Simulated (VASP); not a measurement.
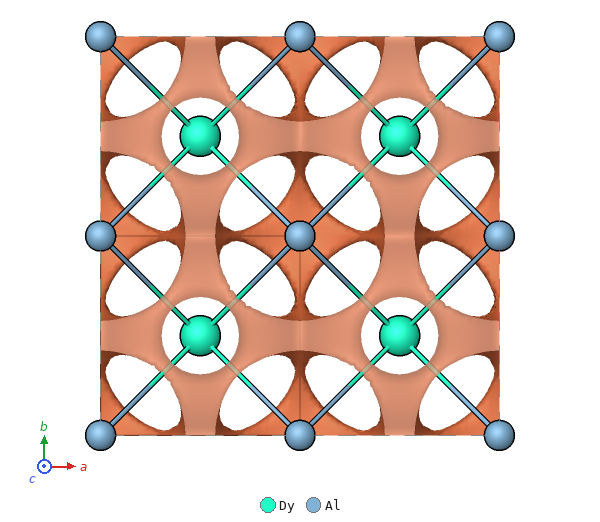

The orange surface encloses the points that the centre of a probe sphere of radius 0.10 Å can occupy in DyAl (Pm-3m), computed on a grid of about 0.15 Å (2×2×2 cells shown, view along the c axis; pale faces close the region where the box cuts it).

The atoms' radii are metallic radii: Dy 1.78 Å, Al 1.43 Å.

Origin of the cell: a cell listed in the Materials Project, as set up for an electronic-structure calculation.

```cif
data_structure
_symmetry_space_group_name_H-M 'Pm-3m'
_symmetry_Int_Tables_number 221
_cell_length_a 3.5836
_cell_length_b 3.5836
_cell_length_c 3.5836
_cell_angle_alpha 90.000
_cell_angle_beta 90.000
_cell_angle_gamma 90.000
_cell_volume 46.02
loop_
_atom_site_label
_atom_site_type_symbol
_atom_site_symmetry_multiplicity
_atom_site_Wyckoff_symbol
_atom_site_fract_x
_atom_site_fract_y
_atom_site_fract_z
_atom_site_occupancy
Dy1 Dy 1 b 0.50000 0.50000 0.50000 1
Al1 Al 1 a 0.00000 0.00000 0.00000 1
```

Q: Describe the connectivity of the accessible space.

A: Where they connect, they form a three-dimensional network.

Q: What share of the cell can the probe's centre reach?

A: About 12 % of the volume (5.4 Å³ of 46.0 Å³).

Q: Give the largest included and the largest free sphere.

A: The largest sphere that fits anywhere has a diameter of 0.86 Å; the largest that can travel through the crystal, about 0.4 Å.

Q: How does the connectivity change as the probe shrinks?

A: Below a radius of about 0.22 Å the space forms a three-dimensional network. These are grid estimates, good to about 0.05 Å.

Run time: the PBE single point behind this (2 atoms in its input) took 4 min of wall time on one MPI rank of Intel Xeon Platinum 8488C (Sapphire Rapids). Launch command: `mpirun -np 1 vasp_std > vasp.out`. The host was shared, so the time is rough.
